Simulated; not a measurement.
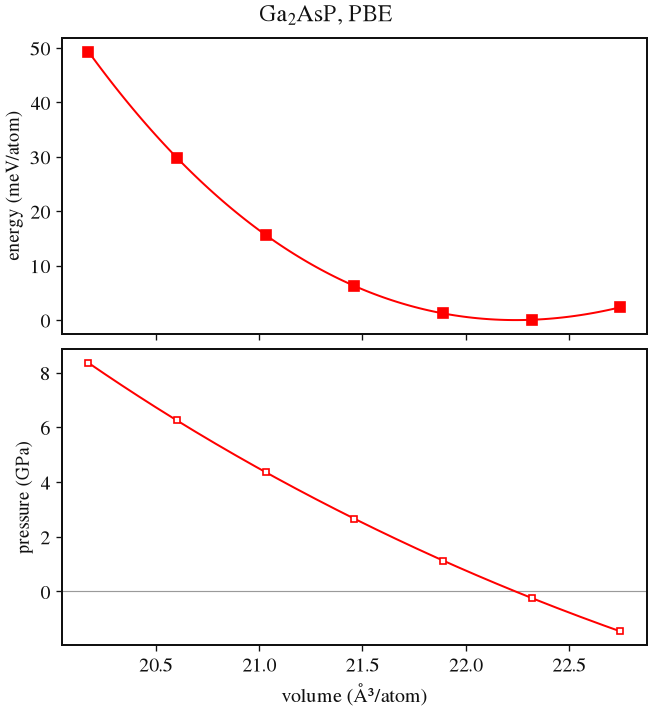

The picture above shows the energy and pressure against volume for Ga₂AsP, space group R3m (No. 160).

Cell as given: a = 6.807 Å, b = 6.807 Å, c = 6.807 Å, α = 33.56°, β = 33.56°, γ = 33.56°; 4 atoms.

How it was computed, with an electronic-structure code: plane-wave DFT, no spin polarisation; energies at scaled volumes of the given cell, shape and fractions fixed, counted from the fit's minimum, third-order Birch-Murnaghan fit. Level: PBE.

- k mesh: 8×8×8
- occupations: Fermi–Dirac
- smearing width: 0.05 eV
- potentials: built-in PAW
- wave cutoff: 420 eV
- density cutoff: 1680 eV

Tabulate the plotted points.

```json
{"volume (Å³/atom)": "20.17", "energy (meV/atom)": "49.31", "pressure (GPa)": "8.36"}
{"volume (Å³/atom)": "20.60", "energy (meV/atom)": "29.79", "pressure (GPa)": "6.25"}
{"volume (Å³/atom)": "21.03", "energy (meV/atom)": "15.62", "pressure (GPa)": "4.36"}
{"volume (Å³/atom)": "21.46", "energy (meV/atom)": "6.27", "pressure (GPa)": "2.66"}
{"volume (Å³/atom)": "21.89", "energy (meV/atom)": "1.23", "pressure (GPa)": "1.13"}
{"volume (Å³/atom)": "22.32", "energy (meV/atom)": "0.06", "pressure (GPa)": "-0.24"}
{"volume (Å³/atom)": "22.75", "energy (meV/atom)": "2.36", "pressure (GPa)": "-1.46"}
```

Keep in mind: the atomic fractions, and in a volume scan the shape, are frozen while scaling, which makes layered, chain and framework solids too stiff.

Timing: the PBE equation of state behind this (4 atoms in its input) took 44 s on 2 threads of Arm Neoverse V2. The host was shared with other jobs. The program was a development build.
